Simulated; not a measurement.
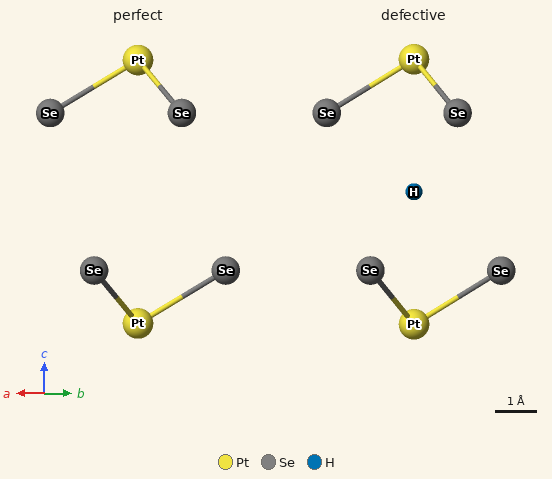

Left: perfect PtSe$_{2}$. Right: the same region with one point defect, after relaxing the atoms in a supercell of 48 sites. Style: ball-and-stick. Shown: the atoms within 4.6 Å of one point, in a slice 4.2 Å thick across the line of sight, along [110].

The calculation used an electronic-structure code, DFT PBE, scalar-relativistic, plane waves, PAW. Settings: plane-wave cutoff 420 eV; k-point mesh 2 × 2 × 2; occupations gaussian; smearing width 0.01 eV; mesh shifted by (0.5, 0.5, 0.5); collinear spin. The cell is small and the k-mesh coarse, so the numbers are rough. The axes drawn are those of the host's conventional cell.

Question: Which defect is it?

Answer: An extra hydrogen atom is put between the host's atoms (an interstitial).

The charge state of the cell is 0.

Question: What does the relaxation do around it?

Answer: The H atom starts at a place that has, in the undisturbed host, about 6 Se at 2.91 Å, 2 Pt at 3.25 Å around it and ends with 6 Se at 2.90 Å, 2 Pt at 3.27 Å. The cell's net moment is 1.00 μB. At a tolerance of 0.02 Å the relaxed supercell has space group C2/m.

Wall time of the runs, where recorded: PBE single point (48 atoms), 94 s; PBE relaxation (49 atoms), 13 min. They ran on 4 threads of Arm Neoverse V2. Each time covers all that its run computed. The machines were shared with other jobs. The program was a development build.
